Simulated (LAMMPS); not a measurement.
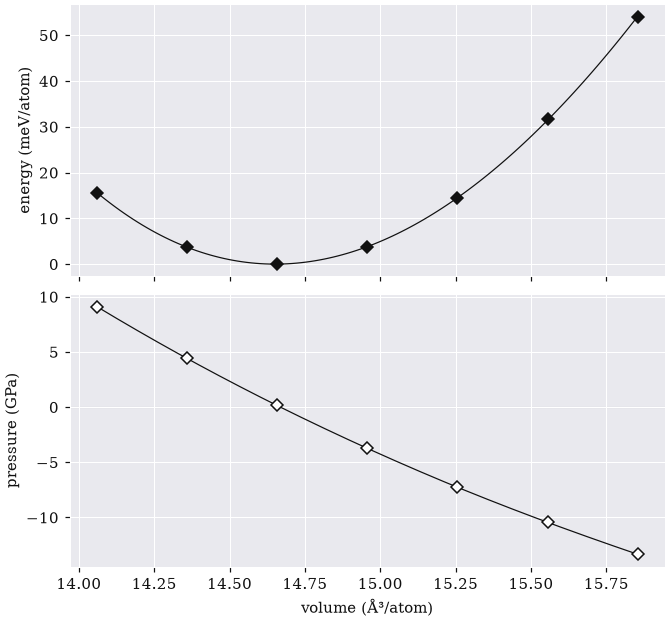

Plotted: energy and pressure against volume for SiO₂, space group I-42d (No. 122).

Starting cell:
```xyz
6
Lattice="-2.4773 2.4773 3.6557 2.4773 -2.4773 3.6557 2.4773 2.4773 -3.6557" Properties=species:S:1:pos:R:3 pbc="T T T"
Si    0.0000    2.4773    1.8278
Si    0.0000    0.0000    0.0000
O    -0.4795    3.7159    0.9139
O    -1.2386    1.9978    2.7418
O     1.2386    2.9568    2.7418
O     0.4795    1.2386    0.9139
```

Calculation (LAMMPS 22 Jul 2025 update 4): interatomic potential or force field; energies at scaled volumes of the given cell, shape and fractions fixed unless a setting frees them, counted from the fit's minimum, third-order Birch-Murnaghan fit.

- method: BKS Buckingham
- potentials: BKS

> Give the fitted equation-of-state parameters.

A third-order Birch–Murnaghan fit gives V0 = 14.65 Å³/atom, B0 = 197 GPa and B′ = 3.4.

> What does the pressure do across the range?

It falls from 9.12 GPa at volume 14.06 Å³/atom to −13.34 GPa at 15.85 Å³/atom, and changes sign near 14.67 Å³/atom.

Note: the atomic fractions, and in a volume scan the shape, are frozen while scaling, which makes layered, chain and framework solids too stiff.

Timing: the LAMMPS run behind this took 0.23 s (wall time) on one thread of Intel Xeon Platinum 8259CL (Skylake/Cascade Lake). Launch command: `lmp -in in.lammps -log none -nocite`. The host was shared with other jobs.
